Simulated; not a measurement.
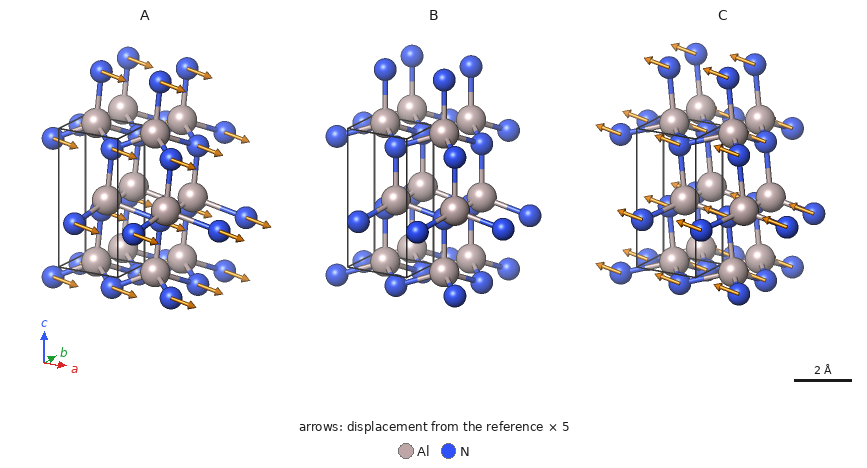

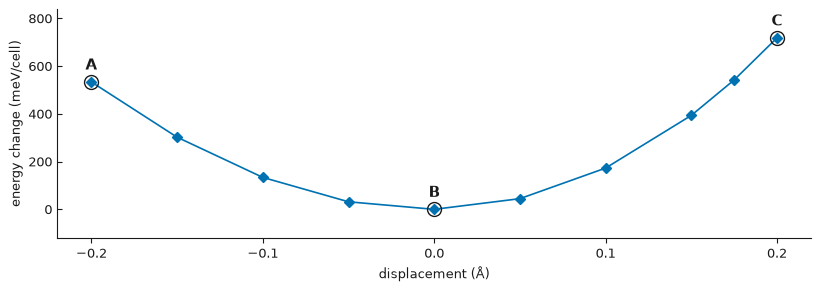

Energy scan for crystalline AlN (P6_3mc), in which the whole N sublattice is shifted rigidly, towards the nearest copy of atom 2 (Al) at 1.885 Å, all else fixed. The lettered frames are marked on the plot. A ball-and-stick model of the cell of the calculation, repeated 2 × 2 × 1 with one cell outlined, seen slightly off an axis. Orange arrows: displacements from the reference.

All numbers below come from DFT PBE, scalar-relativistic, plane waves, PAW. Settings: plane-wave cutoff 420 eV; k-point mesh 9 × 9 × 6; occupations gaussian; smearing width 0.05 eV; no spin polarisation. Energies (free energies at the smearing named) are counted from the cell as listed in its source, which wasn't relaxed.

Q: What does the scan show?

A: The lowest computed point lies at the displacement 0.00 Å (0 meV/cell). The end points stand at 534 meV/cell (−0.20 Å) and 719 meV/cell (0.20 Å). A fit over the points gives a curvature at zero of about 31 eV/Å² per cell. The well is lopsided: at ±0.200 Å the energy is 1.3 times higher on the positive side. At the highest point the shortest interatomic distance is 1.69 Å, against 1.89 Å in the reference. The distortion takes the space group from P6_3mc to Cm.

The computed points:

| displacement (Å) | energy change (meV/cell) |
| --- | --- |
| −0.200 | 534 |
| −0.150 | 302 |
| −0.100 | 134 |
| −0.050 | 32 |
| 0.000 | 0 |
| 0.050 | 45 |
| 0.100 | 173 |
| 0.150 | 394 |
| 0.175 | 542 |
| 0.200 | 719 |

Run times: 10 of the runs behind this (PBE single point; inputs of 4 atoms) took 3.7 to 6 s of wall time each (median 5.9 s), on one thread of Arm Neoverse V2 (where recorded). Some hosts were shared, and the program was a development build.
